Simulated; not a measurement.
**Run report: GaN, geometry relaxation (part 1 of 6)**

System: GaN (20 atoms in the cell).
Method: DFT PBE, scalar-relativistic, plane waves, PAW, spin-polarised.

The structure derives from an entry of the Crystallography Open Database. It belongs to a series of runs on one base structure; here: wire along [0 0 1], 20 atoms a period. Figures and captions count atoms from 1; the log counts them from 0 in places.

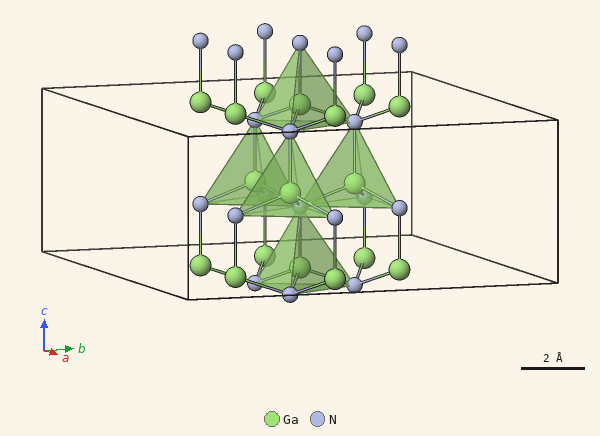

The structure as given in the input (polyhedral view of the cell of the calculation, with the vacuum cut short, seen slightly off an axis; polyhedra are completed across the faces of the cell). An atom can appear more than once, as a periodic image.

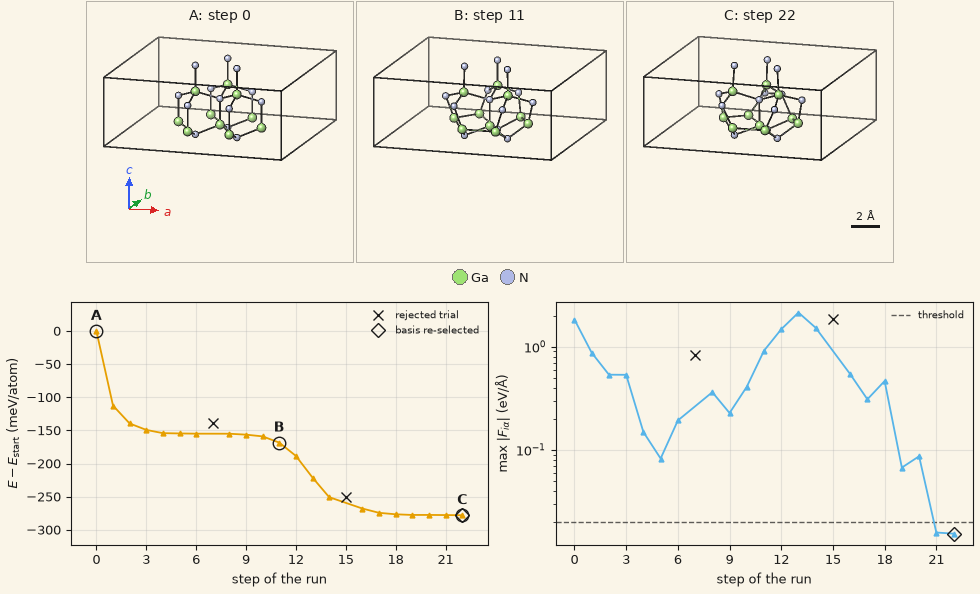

Frames of the relaxation (ball-and-stick view of the cell of the calculation, with the vacuum cut short (origin shifted), seen slightly off an axis) above the curves, on which the letters mark them (the first geometry is step 0 here and step 1 in the log).

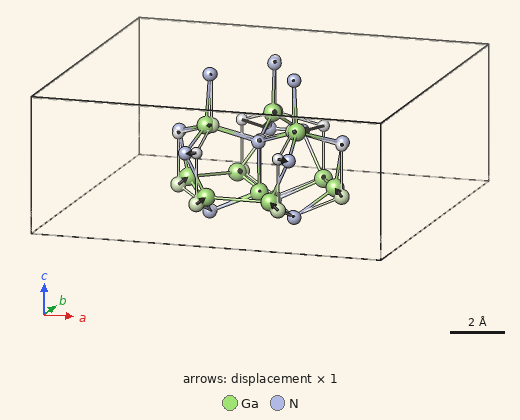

Start (faint) and end (solid) with the displacements (without the part carried along by the change of the cell) as black arrows, at true length (ball-and-stick view of the cell of the calculation, with the vacuum cut short (origin shifted), seen slightly off an axis). Over 21 geometry steps the energy falls by 278 meV per atom. Largest force component: 1.8 eV/Å at the start, 0.015 eV/Å at the end. The line search rejected the trial steps at points 7, 15 (counted from 0) and went back. The largest moves relative to the cell, 1.11 Å, are those of N15 and N17. Largest moves by element: N 1.11 Å, Ga 0.48 Å. Along the periodic axis the drawn cell goes c 5.243 → 5.288 Å (+0.9 %). Among the contacts that change: N15–N17 3.218 → 1.301 Å, Ga1–Ga3 3.218 → 2.515 Å, Ga2–Ga5 3.218 → 2.594 Å, Ga2–N12 1.975 → 1.823 Å. New bonds form: N15–N17 (3.22 → 1.30 Å). Among the angles that change: N15–Ga10–N17 109.8° → 36.9°, N17–Ga7–N20 109.2° → 90.0°, Ga3–N19–Ga4 109.8° → 93.7°. A last SCF at the same geometry on a re-selected plane-wave basis shifts the energy by −0.3 meV per atom. (Atoms are counted from 1 in the order of the input.)

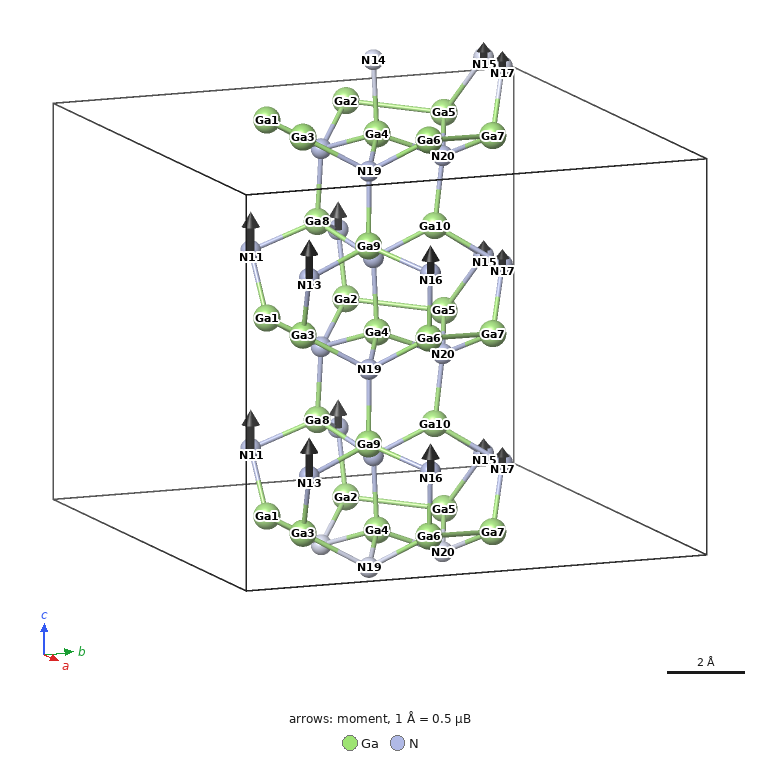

Magnetic moments of the sites as black arrows (ball-and-stick view of the 2 repeat of the cell, with the vacuum cut short, seen slightly off an axis; neighbours outside the cell are drawn fainter; atoms are numbered from 1 in the order of the input); small moments hardly show. The run is collinear, so the axis drawn is arbitrary. Site moments: N11, N13 (0.52 μB); N12, N16 (0.38 μB); N15, N17 (0.21 μB). They are counted near the atoms and needn't add up to the moment of the cell.

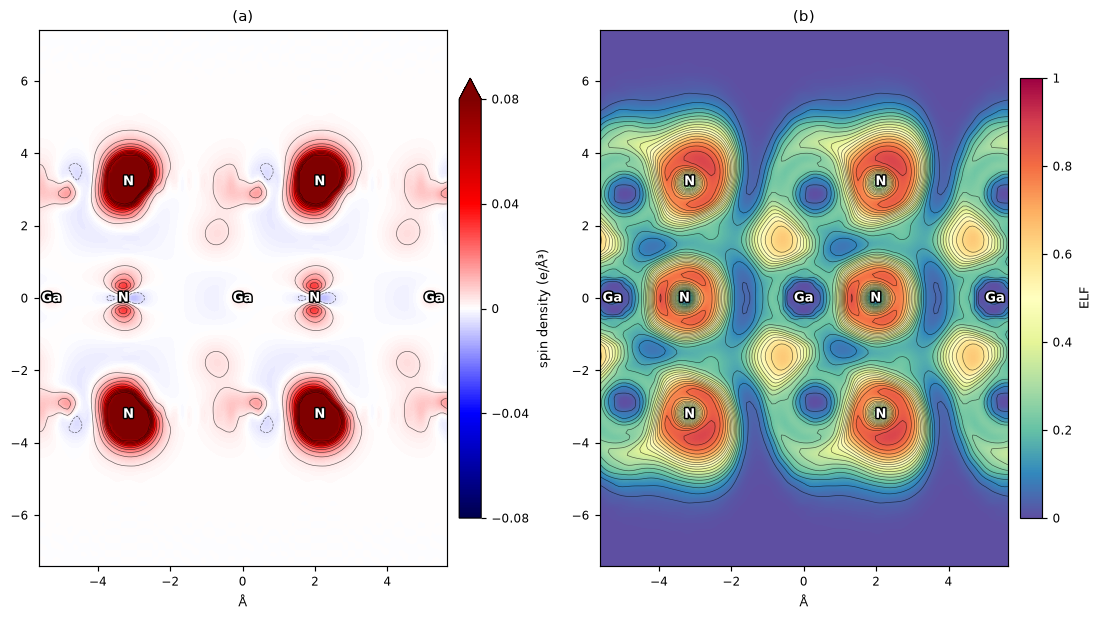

(a) spin density (up minus down); (b) electron localisation function on the (010) plane of the calculation cell, a cut from vacuum to vacuum. The section cuts through Ga and N sites. Ga–N (1.99 Å): the ELF is about 0.50 at the midpoint. Ga–N (1.99 Å): the ELF is about 0.50 at the midpoint. The strong features right at Ga lie inside the PAW spheres (semicore, d or f shells) and say nothing about bonding. The cell of the calculation (20 atoms) carries 4.0 μB net. Core electrons are frozen (PAW), so the fields are smoothed inside the atomic spheres.

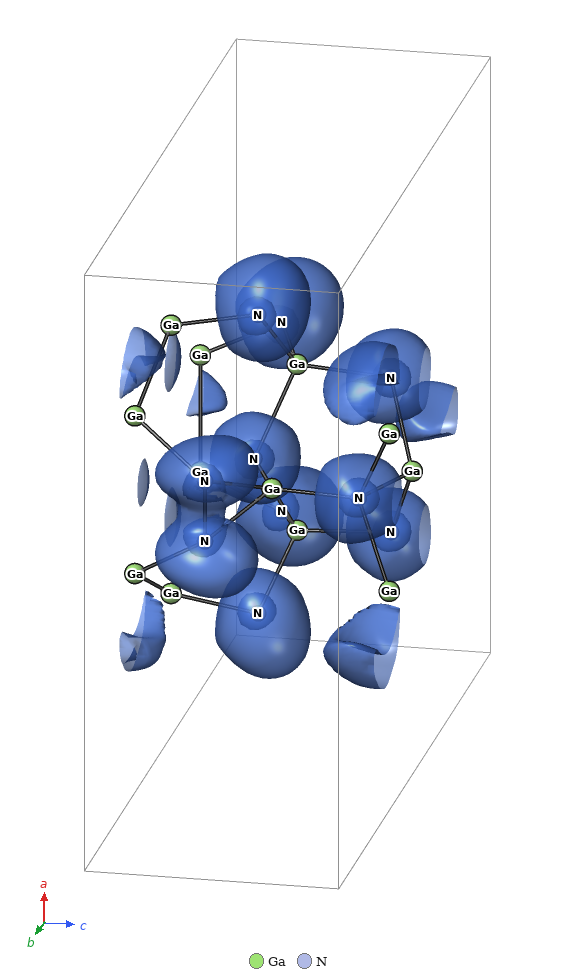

Isosurface of the electron localisation function at 0.65 (blue), seen from the side, at a tilt. Core shells and regions of very low density are left out. Sticks mark near contacts. Values along the shortest contacts: Ga–N (1.82 Å): the ELF is about 0.50 at the midpoint.

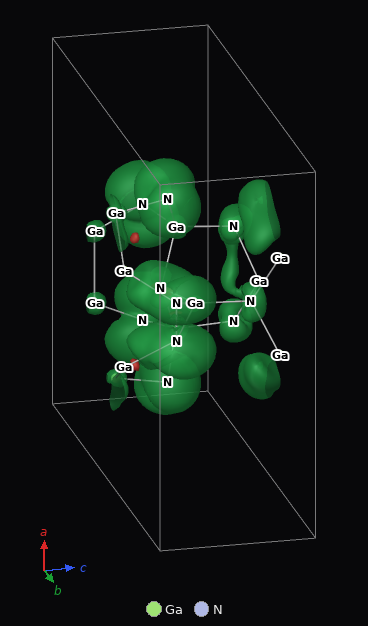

Isosurfaces of the spin density at +0.01 (green) and −0.01 e/Å³ (red), seen from the side, at a tilt. Sticks mark near contacts. The cell of the calculation (20 atoms) carries 4.0 μB net.

The input that produced these results follows, with the program's output.

### The input
```yaml
crystal:
  lattice:
    - [15.4, 0.0, 0.0]
    - [0.0, 14.9, 0.0]
    - [0.0, 0.0, 5.2430304177]
  atoms:
    - { symbol: Ga, position: [0.3955055548, 0.3129368324, 0.9991316862], spin: 0.3 }
    - { symbol: Ga, position: [0.2910111097, 0.5, 0.9991316862], spin: 0.3 }
    - { symbol: Ga, position: [0.6044944452, 0.3129368324, 0.9991316862], spin: 0.3 }
    - { symbol: Ga, position: [0.5, 0.5, 0.9991316862], spin: 0.3 }
    - { symbol: Ga, position: [0.3955055548, 0.6870631676, 0.9991316862], spin: 0.3 }
    - { symbol: Ga, position: [0.7089888903, 0.5, 0.9991316862], spin: 0.3 }
    - { symbol: Ga, position: [0.6044944452, 0.6870631676, 0.9991316862], spin: 0.3 }
    - { symbol: Ga, position: [0.3955055548, 0.4376456108, 0.4991316862], spin: 0.3 }
    - { symbol: Ga, position: [0.6044944452, 0.4376456108, 0.4991316862], spin: 0.3 }
    - { symbol: Ga, position: [0.5, 0.6247087784, 0.4991316862], spin: 0.3 }
    - { symbol: "N", position: [0.3955055548, 0.3129368324, 0.3758683138], spin: 0.3 }
    - { symbol: "N", position: [0.2910111097, 0.5, 0.3758683138], spin: 0.3 }
    - { symbol: "N", position: [0.6044944452, 0.3129368324, 0.3758683138], spin: 0.3 }
    - { symbol: "N", position: [0.5, 0.5, 0.3758683138], spin: 0.3 }
    - { symbol: "N", position: [0.3955055548, 0.6870631676, 0.3758683138], spin: 0.3 }
    - { symbol: "N", position: [0.7089888903, 0.5, 0.3758683138], spin: 0.3 }
    - { symbol: "N", position: [0.6044944452, 0.6870631676, 0.3758683138], spin: 0.3 }
    - { symbol: "N", position: [0.3955055548, 0.4376456108, 0.8758683138], spin: 0.3 }
    - { symbol: "N", position: [0.6044944452, 0.4376456108, 0.8758683138], spin: 0.3 }
    - { symbol: "N", position: [0.5, 0.6247087784, 0.8758683138], spin: 0.3 }
basis:
  ecutwfc: 420
kpoints:
  mp_grid: { grid: [1, 1, 6] }
hamiltonian:
  xc: pbe
scf:
  occupations: { method: gaussian, width: 0.05 }
  lower_state_search: "off"
output:
  forces: true
  stress: true
  eigenvalues: true
  populations: true
  write_density: true
  write_potential: true
  elf: true
  volumetric_format: npy
magnetization:
  spin_polarized: true
relax:
  adjacent_minimum: "off"
  f_tol: 0.02
  max_steps: 45
  cell: { fix: [a, b, alpha, beta, gamma], stress_tol: 0.03 }
```

Launched with:
```bash
dft run input.yaml --threads 4 --pin off --max-ram 11264MiB --backend cpu --events-out ev --progress --plain --runs-dir out
```

### The program's output
```
Engine: dft, aarch64-unknown-linux-gnu
Pseudopotentials: kind: paw
Pseudopotential: Ga, paw, valence charge 13, recommended cutoff 420 eV (normal), Ga.paw
Pseudopotential: N, paw, valence charge 5, recommended cutoff 420 eV (normal), N.paw
Functional definition: PBE
  parameter kappa = 0.804
  parameter beta = 0.06672455060314922
  exchange = pbe_x(kappa = kappa, mu = beta*pi^2/3)
  correlation = pbe_c(beta = beta)
Crystal: 20 atoms, lattice volume = 1203.066 Å³
Basis set: ecut = 420 eV, 23515 PW (Γ), exchange–correlation on 216×200×72 points (8 copies of the dense FFT grid, shifted against one another)
Bands: 113, of which v1, the nominal top of the filled ones, is band 90 counted from 1 (89 counted from 0)
Symmetry: 2 space group operations
Space group: Pm (ITA 6), of the structure as read, at distance tolerance 1.1e-4 Å
Magnetic group: BNS 6.18 (UNI 25), of the structure as read, at distance tolerance 1.1e-4 Å
k-points: 4 of 6 (time reversal used)
Non-local potential: Ga, projectors of the file, l = 0: 2, l = 1: 2, l = 2: 3, l = 3: 1
Non-local potential: N, projectors of the file, l = 0: 2, l = 1: 2, l = 2: 1
PAW form: soft (Blöchl's): semilocal exchange-correlation on the pseudo side does not see the compensation charge
PAW one-centre angular grid: Ga, 590 points (default); XC on 64 Gauss nodes
PAW one-centre angular grid: N, 110 points (default); XC on 64 Gauss nodes
Initial density: superposition of atomic densities (neutral atoms: chi_scale 0, normalization atom)
Starting moments: Σ|m| = 6 μB on 20 of 20 sites
Initial wavefunctions: pseudopotential atomic-orbital guess
Functional: x = pbe(κ = 0.804, μ = 0.2195149727645171), c = pbe(β = 0.06672455060314922)
```

Time and hardware: the PBE cell relaxation behind this (20 atoms in its input) took 44 min (wall time) on 4 threads of Arm Neoverse V1, with a peak memory of 3 GiB. The host was shared, so the time is rough. The program was a development build.
